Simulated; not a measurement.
LaSF: phonon calculation (part 1 of 2)

System: LaSF (P4/nmm, 6 atoms in the cell).
Method: DFT PBEsol, scalar-relativistic, plane waves, PAW, no spin polarisation.

The structure derives from an entry of the Crystallography Open Database. It belongs to a series of runs on one base structure; here: phonons by finite displacements. Figures and captions count atoms from 1; the log counts them from 0 in places.

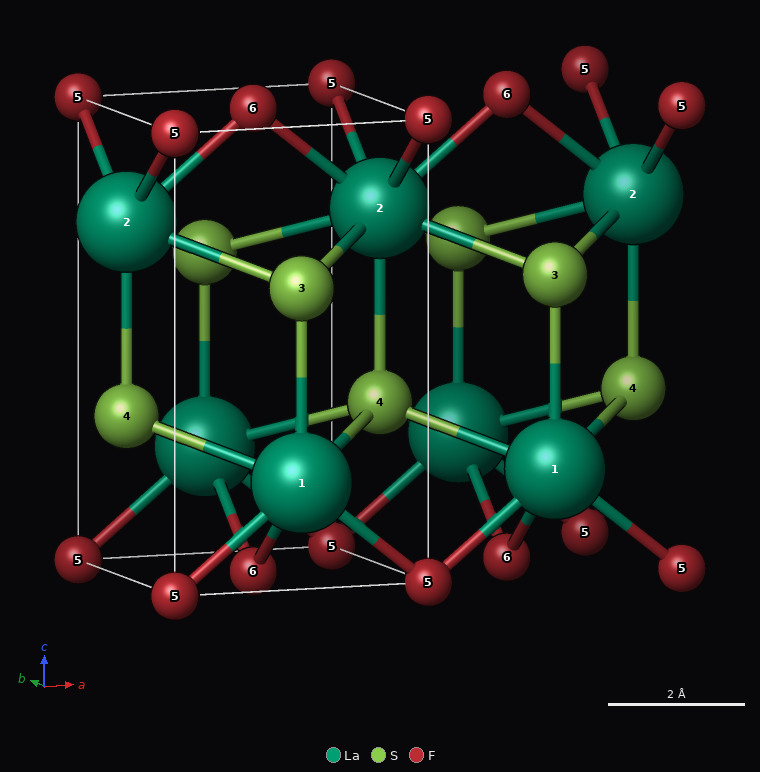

Figure 1. The input geometry (ball-and-stick view of the cell of the calculation, repeated 2 × 1 × 1, seen slightly off an axis; atoms are numbered from 1 in the order of the input).

## Input
```yaml
crystal:
  lattice:
    - [4.0040785885, 0.0, 0.0]
    - [0.0, 4.0040785885, 0.0]
    - [0.0, 0.0, 6.9016887873]
  atoms:
    - { symbol: La, position: [0.5, 0.0, 0.2303244347] }
    - { symbol: La, position: [0.0, 0.5, 0.7696755653] }
    - { symbol: S, position: [0.5, 0.0, 0.6500252418] }
    - { symbol: S, position: [0.0, 0.5, 0.3499747582] }
    - { symbol: F, position: [0.0, 0.0, 0.0] }
    - { symbol: F, position: [0.5, 0.5, 0.0] }
basis:
  ecutwfc: 420
  ecutrho_ratio: 4
kpoints:
  mp_grid: { grid: [6, 6, 4] }
hamiltonian:
  xc: pbesol
scf:
  occupations: { method: gaussian, width: 0.05 }
output: {}
phonons:
  method: fd
  supercell: [2, 2, 1]
  qpath:
    path:
      - [[0.0, 0.0, 0.0], [0.0, 0.5, 0.0], [0.5, 0.5, 0.0], [0.0, 0.0, 0.0], [0.0, 0.0, 0.5], [0.0, 0.5, 0.5], [0.5, 0.5, 0.5], [0.0, 0.0, 0.5]]
      - [[0.0, 0.5, 0.0], [0.0, 0.5, 0.5]]
      - [[0.5, 0.5, 0.0], [0.5, 0.5, 0.5]]
    npoints: 6
  temperatures: { t_min: 0, t_max: 1000, t_step: 100 }
```

Machine: 4 threads of Arm Neoverse V1, 24 GiB of memory available, shared host.

Launch command:
```bash
dft run input.yaml --threads 4 --pin off --max-ram 8192MiB --backend cpu --events-out ev --progress --plain --runs-dir out
```

## What the program printed
```
Engine: dft, aarch64-unknown-linux-gnu
Pseudopotentials: kind: paw
Pseudopotential: La, paw, valence charge 11, recommended cutoff 420 eV (normal), La.paw
Pseudopotential: S, paw, valence charge 6, recommended cutoff 420 eV (normal), S.paw
Pseudopotential: F, paw, valence charge 7, recommended cutoff 420 eV (normal), F.paw
Functional definition: PBEsol
  exchange = pbesol_x
  correlation = pbesol_c
Crystal: 24 atoms, lattice volume = 442.609 Å³
Basis set: ecut = 420 eV, 8671 PW (Γ), exchange–correlation on 108×108×96 points (8 copies of the dense FFT grid, shifted against one another)
Bands: 108, of which v1, the nominal top of the filled ones, is band 96 counted from 1 (95 counted from 0)
Symmetry: 64 space group operations
k-points: 9 of 36
Non-local potential: La, projectors of the file, l = 0: 3, l = 1: 2, l = 2: 2, l = 3: 3
Non-local potential: S, projectors of the file, l = 0: 2, l = 1: 2, l = 2: 2
Non-local potential: F, projectors of the file, l = 0: 2, l = 1: 2, l = 2: 1
PAW form: soft (Blöchl's): semilocal exchange-correlation on the pseudo side does not see the compensation charge
PAW frozen core: La, regenerated for the run's functional, and the local potential with it (the file was generated under x = pbe(κ = 0.804, μ = 0.2195149727645171), c = pbe(β = 0.06672455060314922))
PAW frozen core: S, regenerated for the run's functional, and the local potential with it (the file was generated under x = pbe(κ = 0.804, μ = 0.2195149727645171), c = pbe(β = 0.06672455060314922))
PAW frozen core: F, regenerated for the run's functional, and the local potential with it (the file was generated under x = pbe(κ = 0.804, μ = 0.2195149727645171), c = pbe(β = 0.06672455060314922))
PAW one-centre angular grid: La, 590 points (default); XC on 64 Gauss nodes
PAW one-centre angular grid: S, 110 points (default); XC on 64 Gauss nodes
PAW one-centre angular grid: F, 110 points (default); XC on 64 Gauss nodes
Initial density: handed on by an earlier stage of this run
Initial wavefunctions: those handed on with the density
Functional: x = pbesol(κ = 0.804, μ = 0.12345679012345678), c = pbesol(β = 0.046)
SCF iter   1: F=—  HF=-62825.974410 eV  |F-HF|=—  |Δ(HF+E_count)|=         —  Δρ=9.47e-8  dr2=4.29e-11  ethr=1.00e-12  ⟨swp⟩=3.0  Hψ=2612  notcnv=0
preconditioner: auto → Resta (q_TF=auto, 2.374 Å⁻¹)  ε∞=5.4  [insulator: Δε(μ)=1.285 eV  Ē_g=10.616 eV  σ=0.050 eV  W_gap=1.00  n_scr=88 (ndim 8)  ℏωp=22.3 eV  f_vac=0.000  D(μ)=0.00/eV (n_scr^D=0)  ε∞_Penn≈5.4]
SCF iter   2: F=-62825.974410 eV  HF=-62825.974410 eV  |F-HF|=3.64e-11  |Δ(HF+E_count)|=  2.18e-11  Δρ=5.99e-8  dr2=1.79e-11  ethr=1.00e-12  ⟨swp⟩=3.7  Hψ=2758  notcnv=0
SCF 1 converged in 2 iterations: F = -62825.974410 eV  dr2 = 1.79e-11
  greatest PAW one-centre occupation: 0.973 electrons in one spin orbital (limit 2), on the La atom at site 19 (counted from 0), in its partial waves of l = 0
Symmetry: 1 space group operations
k-points: 19 of 36 (time reversal used)
iter 1 solved again at ethr=3.19e-8 eV; its pass at ethr=3.10e-3 eV (dr2=6.13e-5 eV) is discarded
SCF iter   1: F=—  HF=-62825.973976 eV  |F-HF|=—  |Δ(HF+E_count)|=         —  Δρ=1.29e-4  dr2=4.77e-5  ethr=3.19e-8  ⟨swp⟩=2.1  Hψ=7651  notcnv=0  defer=21
preconditioner: auto → Resta (q_TF=auto, 2.374 Å⁻¹)  ε∞=5.4  [insulator: Δε(μ)=1.285 eV  Ē_g=10.617 eV  σ=0.050 eV  W_gap=1.00  n_scr=88 (ndim 8)  ℏωp=22.3 eV  f_vac=0.000  D(μ)=0.00/eV (n_scr^D=0)  ε∞_Penn≈5.4]
SCF iter   2: F=—  HF=-62825.973920 eV  |F-HF|=—  |Δ(HF+E_count)|=   5.63e-5  Δρ=5.91e-5  dr2=1.03e-5  ethr=2.49e-8  ⟨swp⟩=2.0  Hψ=2500  notcnv=0  defer=21
SCF iter   3: F=—  HF=-62825.974396 eV  |F-HF|=—  |Δ(HF+E_count)|=   4.77e-4  Δρ=8.17e-6  dr2=1.62e-7  ethr=5.35e-9  ⟨swp⟩=2.0  Hψ=3594  notcnv=0  defer=21
SCF iter   4: F=—  HF=-62825.974396 eV  |F-HF|=—  |Δ(HF+E_count)|=   1.54e-8  Δρ=4.43e-6  dr2=5.41e-8  ethr=8.41e-11  ⟨swp⟩=2.0  Hψ=3608  notcnv=0  defer=21
SCF iter   5: F=—  HF=-62825.974396 eV  |F-HF|=—  |Δ(HF+E_count)|=   1.25e-8  Δρ=1.29e-6  dr2=6.33e-9  ethr=2.82e-11  ⟨swp⟩=2.0  Hψ=3592  notcnv=0  defer=21
SCF iter   6: F=—  HF=-62825.974396 eV  |F-HF|=—  |Δ(HF+E_count)|=  7.71e-10  Δρ=3.82e-7  dr2=6.95e-10  ethr=3.29e-12  ⟨swp⟩=2.1  Hψ=3571  notcnv=0  defer=21
SCF iter   7: F=—  HF=-62825.974396 eV  |F-HF|=—  |Δ(HF+E_count)|=  1.16e-10  Δρ=7.98e-8  dr2=2.74e-11  ethr=1.00e-12  ⟨swp⟩=2.2  Hψ=3608  notcnv=0  defer=21
SCF iter   8: F=—  HF=-62825.974396 eV  |F-HF|=—  |Δ(HF+E_count)|=  2.18e-11  Δρ=5.58e-8  dr2=8.12e-12  ethr=1.00e-12  ⟨swp⟩=6.1  Hψ=9742  notcnv=0
SCF iter   9: F=-62825.974396 eV  HF=-62825.974396 eV  |F-HF|=3.64e-11  |Δ(HF+E_count)|=  4.37e-11  Δρ=1.69e-8  dr2=9.85e-13  ethr=1.00e-12  ⟨swp⟩=5.1  Hψ=8546  notcnv=0
SCF 2 converged in 9 iterations: F = -62825.974396 eV  dr2 = 9.85e-13
  greatest PAW one-centre occupation: 0.973 electrons in one spin orbital (limit 2), on the La atom at site 0 (counted from 0), in its partial waves of l = 0
Symmetry: 2 space group operations
k-points: 14 of 36 (time reversal used)
iter 1 solved again at ethr=1.08e-8 eV; its pass at ethr=3.10e-3 eV (dr2=2.08e-5 eV) is discarded
SCF iter   1: F=—  HF=-62825.973955 eV  |F-HF|=—  |Δ(HF+E_count)|=         —  Δρ=4.03e-5  dr2=2.40e-5  ethr=1.08e-8  ⟨swp⟩=3.0  Hψ=5435  notcnv=0  defer=14
SCF iter   2: F=—  HF=-62825.973911 eV  |F-HF|=—  |Δ(HF+E_count)|=   4.43e-5  Δρ=2.12e-5  dr2=4.88e-6  ethr=1.08e-8  ⟨swp⟩=2.0  Hψ=1768  notcnv=0  defer=14
SCF iter   3: F=—  HF=-62825.974391 eV  |F-HF|=—  |Δ(HF+E_count)|=   4.81e-4  Δρ=5.84e-6  dr2=1.74e-7  ethr=2.54e-9  ⟨swp⟩=2.0  Hψ=2154  notcnv=0  defer=14
SCF iter   4: F=—  HF=-62825.974391 eV  |F-HF|=—  |Δ(HF+E_count)|=   1.20e-8  Δρ=3.18e-6  dr2=2.76e-8  ethr=9.07e-11  ⟨swp⟩=2.0  Hψ=2441  notcnv=0  defer=14
SCF iter   5: F=—  HF=-62825.974391 eV  |F-HF|=—  |Δ(HF+E_count)|=   4.43e-9  Δρ=1.11e-6  dr2=3.69e-9  ethr=1.44e-11  ⟨swp⟩=2.0  Hψ=2653  notcnv=0  defer=14
SCF iter   6: F=—  HF=-62825.974391 eV  |F-HF|=—  |Δ(HF+E_count)|=  2.11e-10  Δρ=2.35e-7  dr2=2.42e-10  ethr=1.92e-12  ⟨swp⟩=2.0  Hψ=2463  notcnv=0  defer=14
SCF iter   7: F=—  HF=-62825.974391 eV  |F-HF|=—  |Δ(HF+E_count)|=  8.73e-11  Δρ=8.54e-8  dr2=2.66e-11  ethr=1.00e-12  ⟨swp⟩=1.1  Hψ=1433  notcnv=0  defer=14
SCF iter   8: F=—  HF=-62825.974391 eV  |F-HF|=—  |Δ(HF+E_count)|=  2.18e-11  Δρ=5.09e-8  dr2=7.23e-12  ethr=1.00e-12  ⟨swp⟩=6.1  Hψ=7148  notcnv=0
SCF iter   9: F=-62825.974391 eV  HF=-62825.974391 eV  |F-HF|=0.00e0  |Δ(HF+E_count)|=  7.28e-12  Δρ=7.24e-9  dr2=2.77e-13  ethr=1.00e-12  ⟨swp⟩=5.1  Hψ=6262  notcnv=0
SCF 3 converged in 9 iterations: F = -62825.974391 eV  dr2 = 2.77e-13
  greatest PAW one-centre occupation: 0.973 electrons in one spin orbital (limit 2), on the La atom at site 18 (counted from 0), in its partial waves of l = 0
iter 1 solved again at ethr=1.75e-12 eV; its pass at ethr=3.10e-3 eV (dr2=3.37e-9 eV) is discarded
SCF iter   1: F=—  HF=-62825.974434 eV  |F-HF|=—  |Δ(HF+E_count)|=         —  Δρ=1.52e-6  dr2=3.17e-9  ethr=1.75e-12  ⟨swp⟩=3.1  Hψ=6006  notcnv=0  defer=1
SCF iter   2: F=—  HF=-62825.974391 eV  |F-HF|=—  |Δ(HF+E_count)|=   4.34e-5  Δρ=8.30e-7  dr2=9.65e-10  ethr=1.65e-12  ⟨swp⟩=3.9  Hψ=4224  notcnv=0  defer=1
SCF iter   3: F=—  HF=-62825.974391 eV  |F-HF|=—  |Δ(HF+E_count)|=  7.28e-12  Δρ=4.80e-7  dr2=3.01e-10  ethr=1.00e-12  ⟨swp⟩=1.8  Hψ=1490  notcnv=0  defer=1
SCF iter   4: F=—  HF=-62825.974391 eV  |F-HF|=—  |Δ(HF+E_count)|=  2.18e-11  Δρ=3.15e-7  dr2=1.24e-10  ethr=1.00e-12  ⟨swp⟩=1.0  Hψ=1432  notcnv=0  defer=1
SCF iter   5: F=—  HF=-62825.974391 eV  |F-HF|=—  |Δ(HF+E_count)|=  2.18e-11  Δρ=4.57e-8  dr2=6.35e-12  ethr=1.00e-12  ⟨swp⟩=1.0  Hψ=1432  notcnv=0  defer=1
SCF iter   6: F=-62825.974391 eV  HF=-62825.974391 eV  |F-HF|=0.00e0  |Δ(HF+E_count)|=  2.18e-11  Δρ=2.89e-8  dr2=1.63e-12  ethr=1.00e-12  ⟨swp⟩=5.6  Hψ=6711  notcnv=0
SCF 4 converged in 6 iterations: F = -62825.974391 eV  dr2 = 1.63e-12
  greatest PAW one-centre occupation: 0.973 electrons in one spin orbital (limit 2), on the La atom at site 1 (counted from 0), in its partial waves of l = 0
iter 1 solved again at ethr=1.45e-8 eV; its pass at ethr=3.10e-3 eV (dr2=2.78e-5 eV) is discarded
SCF iter   1: F=—  HF=-62825.973950 eV  |F-HF|=—  |Δ(HF+E_count)|=         —  Δρ=6.33e-5  dr2=4.09e-5  ethr=1.45e-8  ⟨swp⟩=3.0  Hψ=6627  notcnv=0  defer=76
preconditioner: auto → Resta (q_TF=auto, 2.374 Å⁻¹)  ε∞=5.4  [insulator: Δε(μ)=1.286 eV  Ē_g=10.617 eV  σ=0.050 eV  W_gap=1.00  n_scr=88 (ndim 8)  ℏωp=22.3 eV  f_vac=0.000  D(μ)=0.00/eV (n_scr^D=0)  ε∞_Penn≈5.4]
SCF iter   2: F=—  HF=-62825.973898 eV  |F-HF|=—  |Δ(HF+E_count)|=   5.20e-5  Δρ=2.92e-5  dr2=8.07e-6  ethr=1.45e-8  ⟨swp⟩=2.0  Hψ=2464  notcnv=0  defer=76
SCF iter   3: F=—  HF=-62825.974382 eV  |F-HF|=—  |Δ(HF+E_count)|=   4.84e-4  Δρ=7.84e-6  dr2=2.60e-7  ethr=4.20e-9  ⟨swp⟩=2.0  Hψ=2546  notcnv=0  defer=76
SCF iter   4: F=—  HF=-62825.974382 eV  |F-HF|=—  |Δ(HF+E_count)|=   5.33e-8  Δρ=5.24e-6  dr2=7.66e-8  ethr=1.35e-10  ⟨swp⟩=2.0  Hψ=2663  notcnv=0  defer=76
SCF iter   5: F=—  HF=-62825.974382 eV  |F-HF|=—  |Δ(HF+E_count)|=   1.89e-8  Δρ=9.47e-7  dr2=3.16e-9  ethr=3.99e-11  ⟨swp⟩=2.0  Hψ=2553  notcnv=0  defer=76
SCF iter   6: F=—  HF=-62825.974382 eV  |F-HF|=—  |Δ(HF+E_count)|=  4.80e-10  Δρ=2.60e-7  dr2=2.33e-10  ethr=1.64e-12  ⟨swp⟩=2.0  Hψ=2668  notcnv=0  defer=76
SCF iter   7: F=—  HF=-62825.974382 eV  |F-HF|=—  |Δ(HF+E_count)|=  1.24e-10  Δρ=5.43e-8  dr2=1.39e-11  ethr=1.00e-12  ⟨swp⟩=1.0  Hψ=1432  notcnv=0  defer=76
SCF iter   8: F=-62825.974382 eV  HF=-62825.974382 eV  |F-HF|=2.91e-11  |Δ(HF+E_count)|=  1.46e-11  Δρ=3.64e-8  dr2=3.90e-12  ethr=1.00e-12  ⟨swp⟩=6.2  Hψ=7109  notcnv=0
SCF 5 converged in 8 iterations: F = -62825.974382 eV  dr2 = 3.90e-12
iter 1 solved again at ethr=1.65e-12 eV; its pass at ethr=3.10e-3 eV (dr2=3.17e-9 eV) is discarded
SCF iter   1: F=—  HF=-62825.974427 eV  |F-HF|=—  |Δ(HF+E_count)|=         —  Δρ=1.57e-6  dr2=3.26e-9  ethr=1.65e-12  ⟨swp⟩=3.2  Hψ=6618  notcnv=0  defer=79
SCF iter   2: F=—  HF=-62825.974385 eV  |F-HF|=—  |Δ(HF+E_count)|=   4.25e-5  Δρ=8.58e-7  dr2=1.04e-9  ethr=1.65e-12  ⟨swp⟩=3.9  Hψ=4224  notcnv=0  defer=79
SCF iter   3: F=—  HF=-62825.974385 eV  |F-HF|=—  |Δ(HF+E_count)|=  3.64e-11  Δρ=5.01e-7  dr2=3.31e-10  ethr=1.00e-12  ⟨swp⟩=2.0  Hψ=1544  notcnv=0  defer=79
SCF iter   4: F=—  HF=-62825.974385 eV  |F-HF|=—  |Δ(HF+E_count)|=  7.28e-11  Δρ=2.89e-7  dr2=1.09e-10  ethr=1.00e-12  ⟨swp⟩=1.0  Hψ=1432  notcnv=0  defer=79
SCF iter   5: F=-62825.974385 eV  HF=-62825.974385 eV  |F-HF|=1.46e-11  |Δ(HF+E_count)|=  7.28e-12  Δρ=4.16e-8  dr2=4.51e-12  ethr=1.00e-12  ⟨swp⟩=5.1  Hψ=7310  notcnv=0
SCF 6 converged in 5 iterations: F = -62825.974385 eV  dr2 = 4.51e-12
  greatest PAW one-centre occupation: 0.973 electrons in one spin orbital (limit 2), on the La atom at site 6 (counted from 0), in its partial waves of l = 0
SCF converged after 2 iterations
Free energy (F): -62825.974410 eV
Harris-Foulkes:  -62825.974410 eV  (|F-HF|=3.64e-11)
Internal energy: -62825.974410 eV  (E = F + TS)
E sigma→0 (E₀):  -62825.974410 eV
Fermi energy:    10.204766 eV
```

Run time: the PBEsol phonon run behind this needed 2 min (wall time) on 4 threads of Arm Neoverse V1. The machine was shared, and the program was a development build.
